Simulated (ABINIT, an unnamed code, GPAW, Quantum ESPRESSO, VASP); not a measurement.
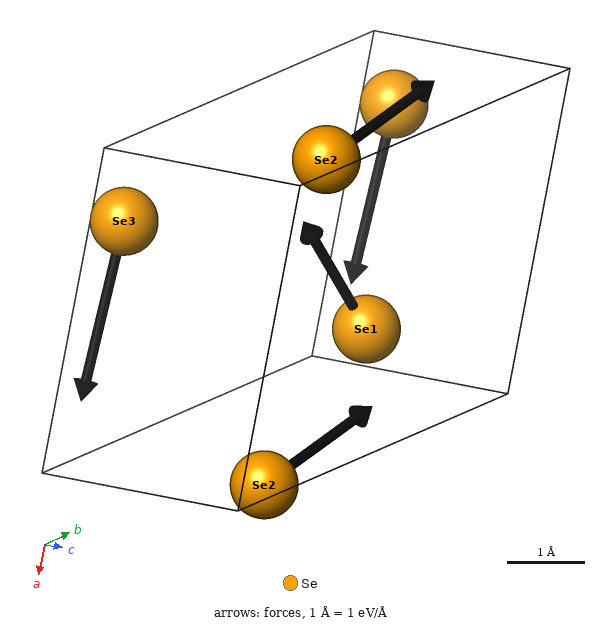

Se (3 atoms) with its atoms moved off their places at random, by some hundredths of an ångström. The arrows are the forces from unnamed-code LAPW (all-electron). The parent cell is a structure as deposited in the Crystallography Open Database.

```
Se
1.0
     4.35517    0.00000    0.00000
    -2.17759    3.77169    0.00000
     0.00000    0.00000    4.94945
Se
3
Direct
  0.78387 0.79043 0.49835
  0.01859 0.22154 0.83490
  0.20435 0.99636 0.17210
```

The same cell was run in five programs or potential sets. Alike in all runs: functional PBE; k mesh 7 × 7 × 6 on the run's cell of 3 atoms; occupations fermi-dirac, width 0.05 eV; no spin polarisation; no spin-orbit coupling. The table gives the size of the force on each atom, with the net force on the cell removed.

| program | force on Se1 (eV/Å) | force on Se2 (eV/Å) | force on Se3 (eV/Å) |
| --- | --- | --- | --- |
| unnamed-code LAPW (all-electron) | 1.732 | 1.672 | 2.032 |
| Quantum ESPRESSO (SSSP 1.3 efficiency) | ? | ? | ? |
| ABINIT (JTH PAW PBE v2.0) | 1.774 | 1.711 | 2.075 |
| VASP (PBE potentials, release 64 Se) | 1.794 | 1.730 | 2.097 |
| GPAW (PAW data 1.2.1) | 1.780 | 1.716 | 2.083 |

Estimate the row of Quantum ESPRESSO (SSSP 1.3 efficiency).

Answer. 1.761 eV/Å on Se1, 1.699 eV/Å on Se2 and 2.063 eV/Å on Se3. The medians of the other rows are 1.777, 1.713, 2.079 eV/Å.

How well do the programs agree?

Answer. The force on Se3, the largest, spans 2.032 to 2.097 eV/Å. Against the median force vectors, the rows deviate by 0.013 eV/Å rms as a rule, and unnamed-code LAPW (all-electron) most, by 0.042 eV/Å. With one functional throughout, the spread comes from potentials, basis sets and numerical settings. Deviations count direction as well as size.

How long it took:

|  | unnamed code | Quantum ESPRESSO | ABINIT | VASP | GPAW |
| --- | --- | --- | --- | --- | --- |
| wall time | 209 s | – | – | – | – |
| run on | 2 threads | 1 thread | 1 thread | 1 core | 1 thread |
| processor | Intel Xeon at 2.5 GHz (Skylake/Cascade Lake) | Intel Xeon Platinum 8259CL (Skylake/Cascade Lake) | Arm Neoverse V1 | Intel Xeon Platinum 8488C (Sapphire Rapids) | Intel Xeon 6975P-C (Granite Rapids) |
| launch command | `dft run input.yaml --threads 2 --pin off --max-ram 6144MiB --backend cpu --events-out ev --progress --plain --runs-dir out` | `OMP_NUM_THREADS=1 pw.x -in pw.in > pw.out` | `abinit run.abi > log 2>&1` | `mpirun -np 1 vasp_std > vasp.out` | `OMP_NUM_THREADS=1 python run.py` |

Each time is that of a single run on a shared host, so it is rough. A run may also have computed things that aren't shown. The unnamed code was a development build. The version of Quantum ESPRESSO was 7.5.
